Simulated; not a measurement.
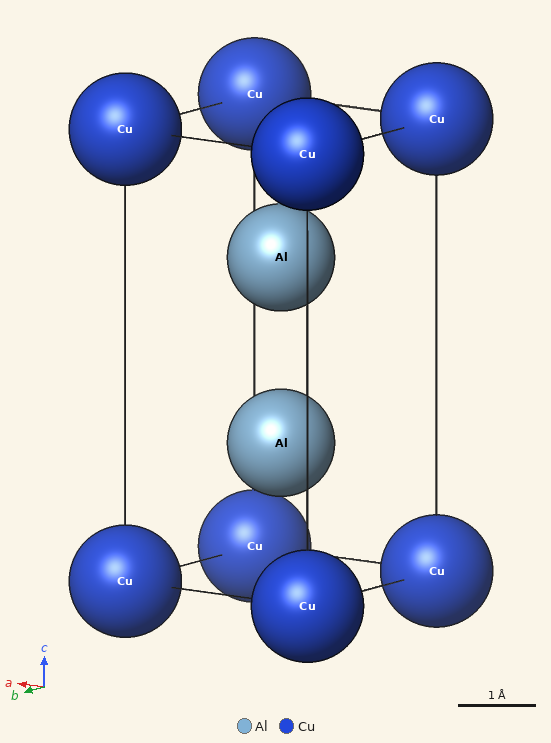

Crystal structure, spheres-only style, seen from a general direction. The frame is the simulation cell; atoms at its boundary are shown with their periodic copies.

Full input:
```yaml
crystal:
  lattice:
    - [2.9305626952, 0.0, 0.0]
    - [0.0, 2.9305626952, 0.0]
    - [0.0, 0.0, 6.0464860697]
  atoms:
    - { symbol: Al, position: [0.5, 0.5, 0.295] }
    - { symbol: Al, position: [0.5, 0.5, 0.705] }
    - { symbol: Cu, position: [0.0, 0.0, 0.0] }
basis:
  ecutwfc: 420
kpoints:
  mp_grid: { grid: [14, 14, 8] }
hamiltonian:
  xc: pbesol
scf:
  occupations: { method: gaussian, width: 0.1 }
output:
  forces: true
  stress: true
  eigenvalues: true
```
Run as:
```sh
dft run input.yaml --threads 1 --pin off --max-ram 1331MiB --backend cpu --events-out ev --progress --plain --runs-dir out
```

Level of theory and settings: unnamed code, DFT PBEsol, scalar-relativistic, plane waves, PAW, plane-wave cutoff 420 eV, a 14×14×8 k-point mesh, Gaussian smearing of 0.1 eV, no spin polarisation.

What is the band gap, if any?

Answer. No gap: in this calculation bands cross the Fermi level.

Under what pressure is the structure?

Answer. The computed pressure is -9.8 GPa (stretched: it would shrink). The stress isn't hydrostatic: its largest component is 10.9 GPa in size.

Origin of the cell: a structure as deposited in the Crystallography Open Database, with elements exchanged, so it need not be a known form of the compound. The cell was then strained or its atoms displaced on purpose. The program was used for an electronic-structure calculation on it.

At this level of theory the cell isn't at rest (stretched, at -10 GPa and forces up to 1.6 eV/Å), so its distances can differ from those at equilibrium, the more so the softer the solid.

The PBEsol single point behind this (3 atoms in its input) needed 16 s of wall time on one thread (processor not recorded). The program was a development build.
